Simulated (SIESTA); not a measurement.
## ZrS2: 7 runs along one coordinate

System: ZrS2 (P-3m1, 3 atoms in the cell).
Method: Kohn-Sham DFT of a periodic cell, PBE, PseudoDojo 0.4 standard, converted to PSML, no spin polarisation (SIESTA 5.4.2).

The 7 runs differ only in the geometry, by an even scaling of the cell at fixed fractional positions. The structure derives from a Materials Project entry.

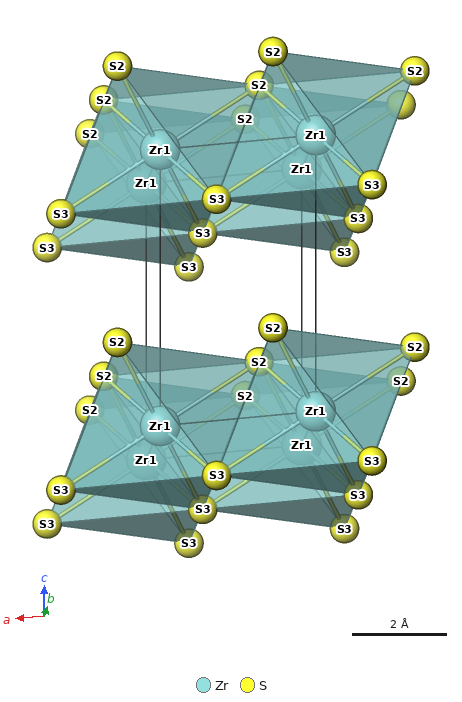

Figure 1. The structure of run 4 (polyhedral view of the cell of the calculation, seen at an oblique angle; polyhedra are completed across the faces of the cell; atoms are numbered from 1 in the order of the input).

**Input of run 4**
```
SystemName                      ZrS2
SystemLabel                     ZrS2
NumberOfSpecies                 2
NumberOfAtoms                   3
%block ChemicalSpeciesLabel
  1  40 Zr
  2  16 S
%endblock ChemicalSpeciesLabel

LatticeConstant                 1.0 Ang
%block LatticeVectors
     3.6913825498     0.0000000000     0.0000000000
    -1.8456912749     3.1968310632     0.0000000000
     0.0000000000     0.0000000000     6.0410770100
%endblock LatticeVectors
AtomicCoordinatesFormat         Fractional
%block AtomicCoordinatesAndAtomicSpecies
     0.0000000000     0.0000000000     0.0000000000  1  Zr
     0.3333333333     0.6666666667     0.2379099700  2  S
     0.6666666667     0.3333333333     0.7620900300  2  S
%endblock AtomicCoordinatesAndAtomicSpecies

%block kgrid.MonkhorstPack
    8   0   0  0.0
    0   8   0  0.0
    0   0   5  0.0
%endblock kgrid.MonkhorstPack
XC.Functional                   GGA
XC.Authors                      PBE
PAO.BasisSize                   SZ
PAO.EnergyShift                 0.002 Ry
Mesh.Cutoff                     800 Ry
OccupationFunction              FD
ElectronicTemperature           0.05 eV
MaxSCFIterations                120
SCF.MustConverge                false
SCF.Mixer.Method                Pulay
SCF.Mixer.Weight                0.25
SCF.Mixer.History               8
SCF.DM.Tolerance                5.0e-05
SCF.H.Tolerance                 1.0e-03 eV
WriteForces                     true
Charge.Mulliken                 end
```

Command:
```bash
siesta ZrS2.fdf > ZrS2.out 2>&1
```

Run 2 differs from it as follows:
```diff
-     3.6913825498     0.0000000000     0.0000000000
-    -1.8456912749     3.1968310632     0.0000000000
-     0.0000000000     0.0000000000     6.0410770100
+     3.6414928861     0.0000000000     0.0000000000
+    -1.8207464431     3.1536253471     0.0000000000
+     0.0000000000     0.0000000000     5.9594308256
```

**Results, with one run withheld**

| run | volume per atom (Å³) | free energy per atom, from the lowest run given (meV) | pressure (GPa) | gap on the mesh (eV) |
| --- | --- | --- | --- | --- |
| 1 | 22.337 | 71.05 | 10.72 | 0.87 |
| 2 | 22.813 | ? | ? | ? |
| 3 | 23.288 | 22.99 | 5.67 | 0.86 |
| 4 | 23.763 | 9.43 | 3.52 | 0.86 |
| 5 | 24.238 | 1.96 | 1.56 | 0.85 |
| 6 | 24.714 | 0.00 | −0.19 | 0.84 |
| 7 | 25.189 | 2.95 | −1.77 | 0.83 |

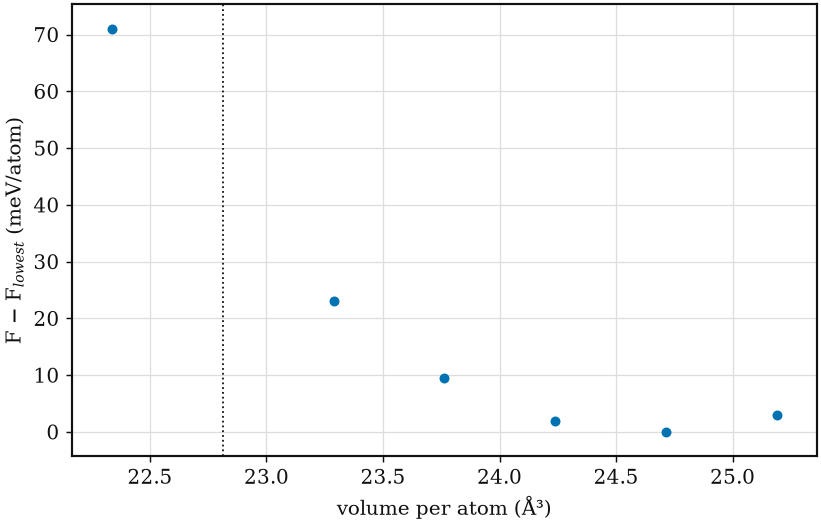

Figure 2. Free energy per atom of the runs given; the dotted line marks run 2.

Fit the runs given and predict run 2.

A cubic polynomial in V^(−2/3) (the Birch–Murnaghan form), fitted to the 6 runs given, misses them by at most 0.02 meV per atom. With x = V^(−2/3) − 0.12055 Å⁻², it reads F = 6.8394 + 5494.6 x + 1.0985e+06 x² + 1.257e+06 x³ (meV per atom). At run 2 it gives 43.25 meV per atom, and the run itself gives 43.27. The slope of the fit gives a pressure −dF/dV of 8.05 GPa there, and the run prints 8.06 GPa. The fit has its minimum at 24.658 Å³ per atom, where V d²F/dV² gives 87.6 GPa. Cell shape and fractional positions are held, so this is the stiffness under even scaling; the relaxed bulk modulus wasn't computed and can be far lower in a crystal of layers, chains or molecules like this one. The gap on the mesh goes, without turning, from 0.87 eV in run 1 to 0.83 eV in run 7; run 2 has 0.87 eV. These are gaps of this functional on this mesh, which can miss the band edges; they aren't the measured gap.

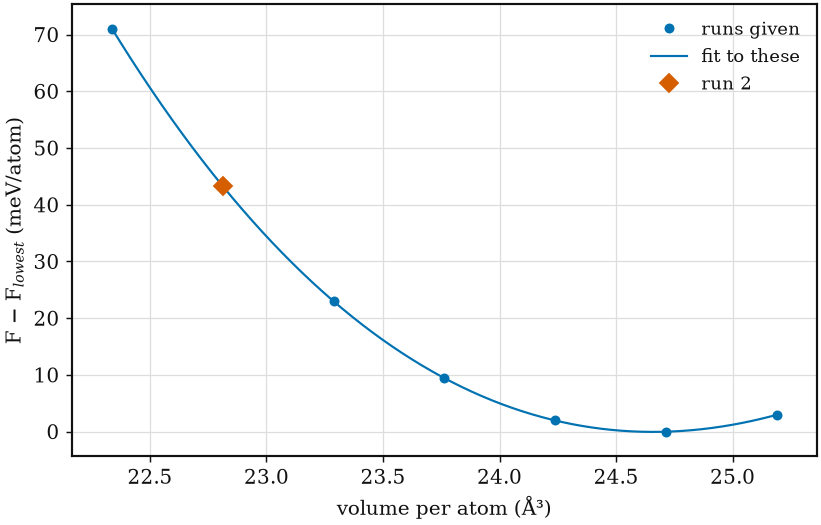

Figure 3. The fit and the withheld run.

**Some lines of the output (run 2)**
```
[...]
outcell: Cell volume (Ang**3)        :     68.4375
stepf: Fermi-Dirac step function
siesta: Etot    =     -1976.168272
siesta: FreeEng =     -1976.168272
        iscf     Eharris(eV)        E_KS(eV)     FreeEng(eV)     dDmax    Ef(eV) dHmax(eV)
siesta: E_KS(eV) =            -1979.6312
siesta: E_KS - E_eggbox =     -1979.6312
siesta: Etot    =     -1979.631175
siesta: FreeEng =     -1979.631184
siesta:         Fermi =      -5.794480
siesta: Cell volume =         68.437533 Ang**3
    Orbital volume contribution        =           1.777504 eV
```

Notes: Points of doubt noted for this run: basis without polarisation orbitals; mulliken charges mean little with such far-reaching orbitals. With a small basis of atomic orbitals these values can differ much from converged plane-wave results.

Timing: 7 timed runs behind this (PBE single point; inputs of 3 atoms) needed 28 to 42 s of wall time each (median 35 s), on one thread of Intel Xeon Platinum 8259CL (Skylake/Cascade Lake). Launch command of the longest: `siesta < ZrS2.fdf > ZrS2.out 2>&1`. The hosts were shared with other jobs, which can slow a run.
